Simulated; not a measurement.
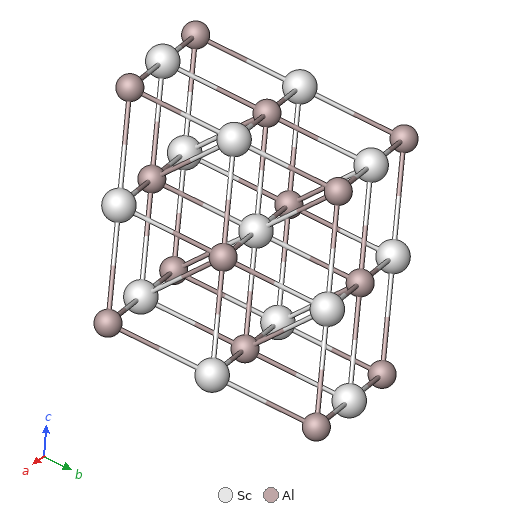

System: ScAl, space group Pm-3m (No. 221). The picture shows the cell.

Starting cell:
```xyz
8
Lattice="-3.3444 3.3444 3.3444 3.3444 -3.3444 3.3444 3.3444 3.3444 -3.3444" Properties=species:S:1:pos:R:3 pbc="T T T"
Sc    1.6722    1.6722    1.6722
Sc    1.6722    1.6722   -1.6722
Sc    1.6722   -1.6722    1.6722
Sc   -1.6722    1.6722    1.6722
Al    0.0000    0.0000    0.0000
Al    0.0000    0.0000    3.3444
Al    0.0000    3.3444    0.0000
Al    3.3444    0.0000    0.0000
```

Calculation: one atom of a crystal moved along a line, all else fixed, by plane-wave density functional theory with PAW datasets, free energies less that of the undisturbed cell; scalar-relativistic. Level: PBEsol, no spin polarisation.

```
       setting                               value
   wave cutoff                              420 eV
        k mesh                            14×14×14
   occupations                            Gaussian
smearing width                             0.15 eV
       k shift              (0, 0, 0) (mesh steps)
         start                             relaxed
    moved atom                                   5
     direction  (0, 0, -1) (Cartesian unit vector)
```

Describe the result: the energy change and force along the direction (sum over moved atoms) against displacement. The displacement takes the values −0.20, −0.10, 0.00, 0.15 Å.

The energy rises on both sides of the starting structure, which is therefore the lowest of these points. The energy change is 0.1216 eV/cell at displacement −0.20 Å and 0.0687 eV/cell at 0.15 Å; the lowest computed point is at displacement 0.00 Å (0.0000 eV/cell), and no other minimum shows among the points. The force along the direction (sum over moved atoms) falls from 1.21 eV/Å at displacement −0.20 Å to −0.91 eV/Å at 0.15 Å, and changes sign near 0.00 Å.

```tsv
displacement (Å)	energy change (eV/cell)	force along the direction (sum over moved atoms) (eV/Å)
-0.20	0.1216	1.21
-0.10	0.0306	0.61
0.00	0.0000	0.00
0.15	0.0687	-0.91
```

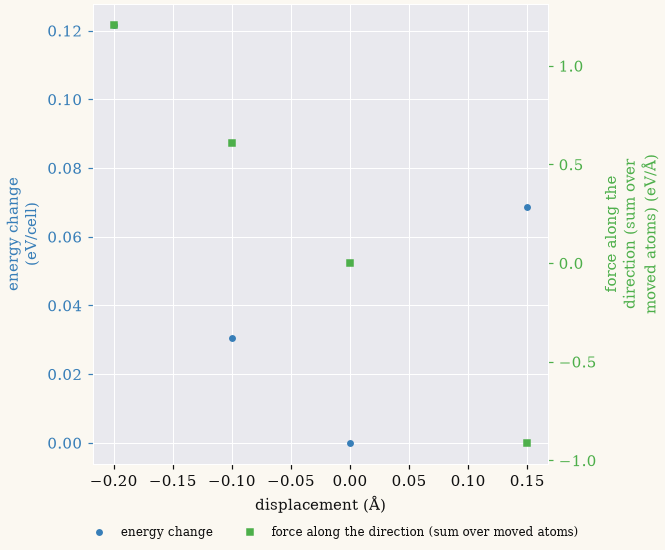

Time and hardware: 4 of the runs behind this (PBEsol single point; inputs of 8 atoms) needed 40 s to 2.2 min of wall time each, on one thread of Intel Xeon Platinum 8259CL (Skylake/Cascade Lake). Launch command: `dft run input.yaml --threads 1 --pin off --max-ram 2560MiB --backend cpu --events-out ev --progress --plain --runs-dir out`. The hosts were shared, so the times are rough. The program was a development build.
